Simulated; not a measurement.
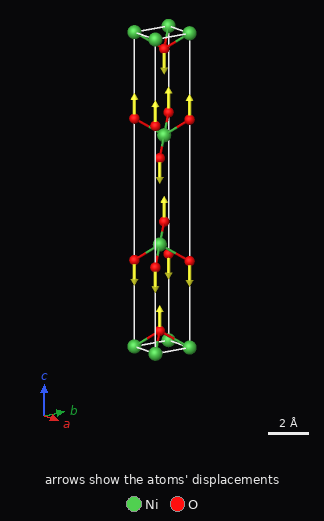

One vibrational mode of crystalline NiO$_{2}$ at the zone centre. The yellow arrows are the displacements of the atoms (eigenvector over the root of the mass), of arbitrary overall length and sign. A ball-and-stick model of the conventional cell (3 times the calculation's cell), seen slightly off an axis. Lengths and directions refer to the drawn axes.

Computed with an electronic-structure code, DFT PBE, scalar-relativistic, plane waves, PAW.

Input
```yaml
crystal:
  lattice:
    - [1.4105958037, 0.814407867, 5.3631941815]
    - [-1.4105958037, 0.814407867, 5.3631941815]
    - [0.0, -1.628815734, 5.3631941815]
  atoms:
    - { symbol: Ni, position: [0.0, 0.0, 0.0] }
    - { symbol: O, position: [0.7252130422, 0.7252130422, 0.7252130422] }
    - { symbol: O, position: [0.2747869578, 0.2747869578, 0.2747869578] }
basis:
  ecutwfc: 420
kpoints:
  mp_grid: { grid: [12, 12, 12] }
hamiltonian:
  xc: pbe
scf:
  occupations: { method: fixed }
output:
  eigenvalues: true
phonons:
  method: dfpt
  dielectric: true
  rigid_motions: translations
  eigenvectors: true
```

Launched with:
```bash
dft run input.yaml --threads 1 --pin off --max-ram 2560MiB --backend cpu --events-out ev --progress --plain --runs-dir out
```

Frequencies are those without the non-analytic (LO–TO) term.

Q: Describe the mode and give its frequency.

A: This is the A₁g mode at 554 cm⁻¹, optical level 3 of 4, counted from below, Raman-active by symmetry. The Ni atoms stay at rest; all motion is along c; atoms of one kind move against one another, with no net shift of their sublattice.

Limits of the set-up: an element that often carries a moment was run without spin polarisation.

The PBE phonon run behind this took 8.5 min (wall time) on one thread of Arm Neoverse V2, with a peak memory of 1.5 GiB. The host was shared, and the program was a development build.
